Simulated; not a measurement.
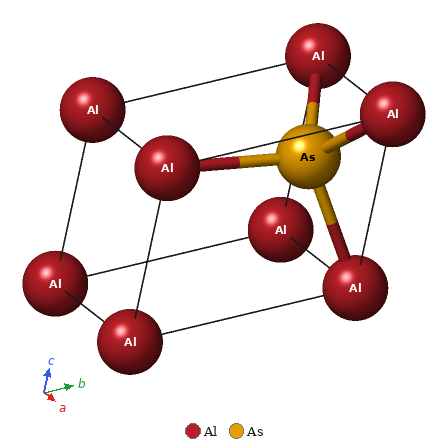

System: AlAs, space group F-43m (No. 216). The picture shows the cell.

Input of the run:
```
crystal:
  lattice:
    - [0.0, 2.7802648896, 2.7802648896]
    - [2.7802648896, 0.0, 2.7802648896]
    - [2.7802648896, 2.7802648896, 0.0]
  atoms:
    - { symbol: Al, position: [0.0, 0.0, 0.0] }
    - { symbol: As, position: [0.75, 0.75, 0.75] }
basis:
  ecutwfc: 420
kpoints:
  mp_grid: { grid: [8, 8, 8] }
hamiltonian:
  xc: lda
scf:
  occupations: { method: fixed }
output:
  forces: true
  stress: true
  eigenvalues: true
  polarization: {}
elastic:
  mode: relaxed_ion
  stencil: two_point
```

Launched with:
```bash
dft run input.yaml --threads 1 --pin off --max-ram 3072MiB --backend cpu --events-out ev --progress --plain --runs-dir out
```

Computed with an electronic-structure code: proper piezoelectric stress tensor of an insulator from Berry phases at small strains, Voigt columns xx yy zz yz xz xy, Cartesian axes of the cell vectors; plane waves with PAW datasets, Γ-centred k mesh. Level: LDA, no spin polarisation.

```json
{"setting": "wave cutoff", "value": "420 eV"}
{"setting": "k mesh", "value": "8×8×8"}
{"setting": "occupations", "value": "fixed"}
{"setting": "pressure", "value": "3 GPa"}
{"setting": "ions", "value": "relaxed"}
{"setting": "strain amplitude", "value": "0.002"}
```

What does the calculation give for the piezoelectric tensor e in Voigt notation?

The largest components, equal in size at 0.046 C/m², are e14, e25 and e36. Three components exceed 1 % of the largest: e14 = −0.046, e25 = −0.046, e36 = −0.046 C/m².

|  | xx | yy | zz | yz | xz | xy |
| --- | --- | --- | --- | --- | --- | --- |
| x | 0.000 | 0.000 | 0.000 | −0.046 | 0.000 | 0.000 |
| y | 0.000 | 0.000 | 0.000 | 0.000 | −0.046 | 0.000 |
| z | 0.000 | 0.000 | 0.000 | 0.000 | 0.000 | −0.046 |

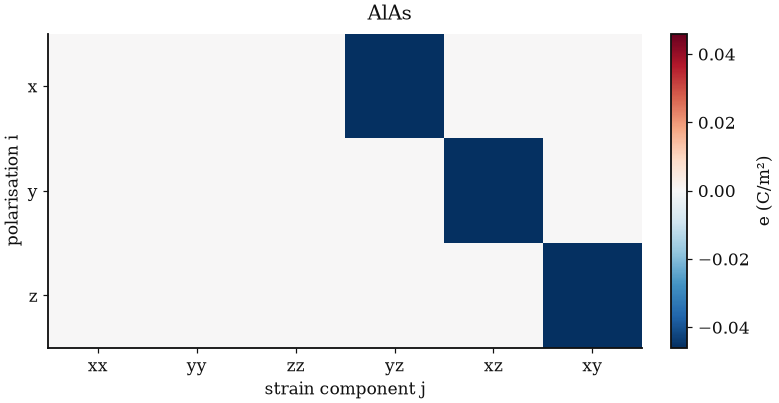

The LDA elastic-constant run behind this (2 atoms in its input) took 52 s on one thread of Intel Xeon Platinum 8488C (Sapphire Rapids), with a peak memory of 0.45 GiB. The host was shared, and the program was a development build.
